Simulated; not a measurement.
```cif
data_structure
_symmetry_space_group_name_H-M 'P 1'
_symmetry_Int_Tables_number 1
_cell_length_a 4.5109
_cell_length_b 4.5109
_cell_length_c 7.5225
_cell_angle_alpha 90.000
_cell_angle_beta 90.000
_cell_angle_gamma 120.000
_cell_volume 132.56
loop_
_atom_site_label
_atom_site_type_symbol
_atom_site_fract_x
_atom_site_fract_y
_atom_site_fract_z
_atom_site_occupancy
Eu1 Eu 0.00000 0.00000 0.00000 1
Sb1 Sb 0.33333 0.66667 0.26743 1
Sb2 Sb 0.66667 0.33333 0.73257 1
Zn1 Zn 0.33333 0.66667 0.63850 1
Zn2 Zn 0.66667 0.33333 0.36150 1
```

Space group P-3m1; a structure from a database of computed crystals, not necessarily the ambient phase; computed pressure about −2 GPa in this cell; no Hubbard U on the f states and no spin–orbit coupling; spin-polarised.

The calculation used an electronic-structure code, Kohn-Sham DFT of a periodic cell, PBEsol, JTH PAW.

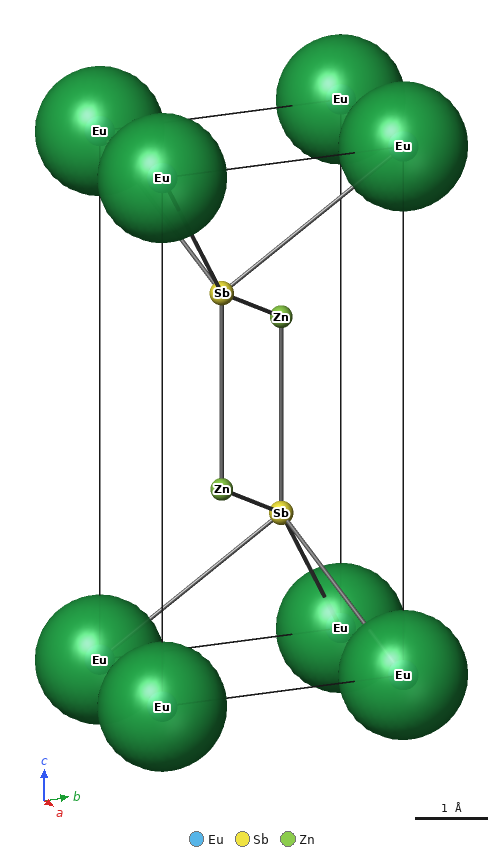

EuZn$_{2}$Sb$_{2}$. Isosurface of the magnetisation density (up minus down) at +0.6 e/Å³ (green), seen slightly off an axis. Sticks mark near contacts.

**Describe the spin distribution.**

The spin density sits on Eu: +6.8 μB in one cell of 5 atoms: parallel moments, as they must be, since the calculation's own cell holds one magnetic site. The cell of the calculation (5 atoms) carries 6.9 μB of net spin moment.

A run of the PBEsol single point behind this (5 atoms in its input) took 5.9 min of wall time on one thread of Intel Xeon at 2.3 GHz, with a peak memory of 2.9 GiB. Launch command: `dft run input.yaml --threads 1 --pin off --max-ram 3584MiB --backend cpu --events-out ev --progress --plain --runs-dir out`. The host was shared, so the time is rough. The program was a development build.
